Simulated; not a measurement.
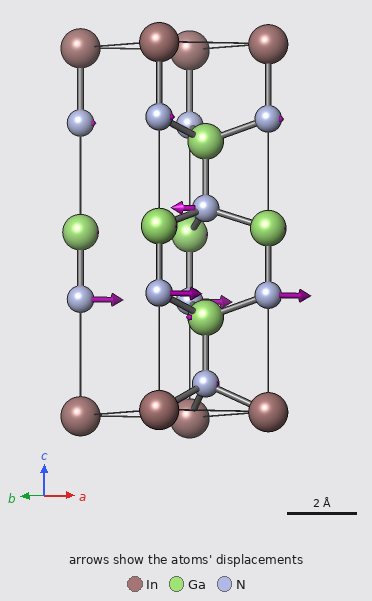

One vibrational mode of a crystal of InGa$_{3}$N$_{4}$ at the zone centre. The purple arrows give the relative displacements of the atoms. The picture is a ball-and-stick view of the cell of the calculation, seen from a free direction.

Level of theory: DFT PBE, scalar-relativistic, plane waves, PAW.

Input file:
```yaml
crystal:
  lattice:
    - [3.3035262123, 0.0, 0.0]
    - [-1.6517631061, 2.8609376219, 0.0]
    - [0.0, 0.0, 10.8308181388]
  atoms:
    - { symbol: In, position: [0.0, 0.0, 0.9983060642] }
    - { symbol: Ga, position: [0.6666666667, 0.3333333333, 0.2591845623] }
    - { symbol: Ga, position: [0.6666666667, 0.3333333333, 0.7380415976] }
    - { symbol: Ga, position: [0.0, 0.0, 0.4984914263] }
    - { symbol: "N", position: [0.6666666667, 0.3333333333, 0.0795792196] }
    - { symbol: "N", position: [0.6666666667, 0.3333333333, 0.5560907955] }
    - { symbol: "N", position: [0.0, 0.0, 0.3166178561] }
    - { symbol: "N", position: [0.0, 0.0, 0.7954894785] }
basis:
  ecutwfc: 420
kpoints:
  mp_grid: { grid: [12, 12, 4] }
hamiltonian:
  xc: pbe
scf:
  occupations: { method: gaussian, width: 0.05 }
output:
  eigenvalues: true
phonons:
  method: fd
  supercell: [1, 1, 1]
  amplitude: 0.02
  eigenvectors: true
  dielectric: false
```

Run as
```bash
dft run input.yaml --threads 2 --pin off --max-ram 5120MiB --backend cpu --events-out ev --progress --plain --runs-dir out
```

Frequencies are those without the non-analytic (LO–TO) term.

> Describe the mode and give its frequency.

This is the E mode (doubly degenerate; one member of the set is drawn) at 483 cm⁻¹, optical level 9 of 14, counted from below, infrared- and Raman-active by symmetry. The In atoms hardly move; it stretches the Ga–N bonds (2.01 Å); the kinetic energy is shared as N 88 %, Ga 12 %.

The PBE phonon run behind this took 8.8 min (wall time) on 2 threads of Intel Xeon Platinum 8488C (Sapphire Rapids), with a peak memory of 0.95 GiB. The host was shared, and the program was a development build.
